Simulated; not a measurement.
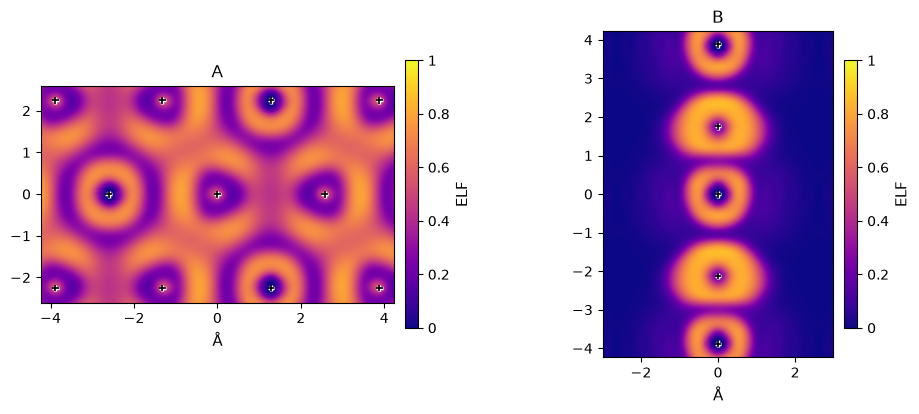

The electron localisation function of 2 systems, each on a plane through atoms (crosses mark nuclei in the plane).

Level of theory: DFT LDA, scalar-relativistic, plane waves, PAW.

System 1: WO₃, the (010) plane of the conventional cell. Space group P4/nmm.

```
W O
1.0
     5.28621    0.00000    0.00000
     0.00000    5.28621    0.00000
     0.00000    0.00000    3.88021
W O
2 6
Direct
  0.50000 0.00000 0.93765
  0.00000 0.50000 0.06235
  0.25000 0.75000 0.00000
  0.75000 0.75000 0.00000
  0.75000 0.25000 0.00000
  0.25000 0.25000 0.00000
  0.50000 0.00000 0.48534
  0.00000 0.50000 0.51466
```

System 2: Si₂W, the (11̄0) plane of the conventional cell. Space group I4/mmm.

**Which map belongs to which system?**

Panel A is system 2, Si₂W: the plane holds Si and W. Si–Si (2.57 Å): the ELF is about 0.45 at the midpoint. Panel B is system 1, WO₃: the plane holds W and O. W–O (1.76 Å): the ELF peaks at about 0.75 in the valence shell of O, 0.5 Å from its nucleus, and drops to about 0.30 between the two atoms.

Cost: of two timed runs behind this (LDA cell relaxation; inputs of 3 to 8 atoms), the shorter took 43 s of wall time and the longer 2.2 min, on 1 to 2 threads of Intel Xeon 6975P-C (Granite Rapids) or Intel Xeon Platinum 8259CL (Skylake/Cascade Lake). The hosts were shared with other jobs. The program was a development build.
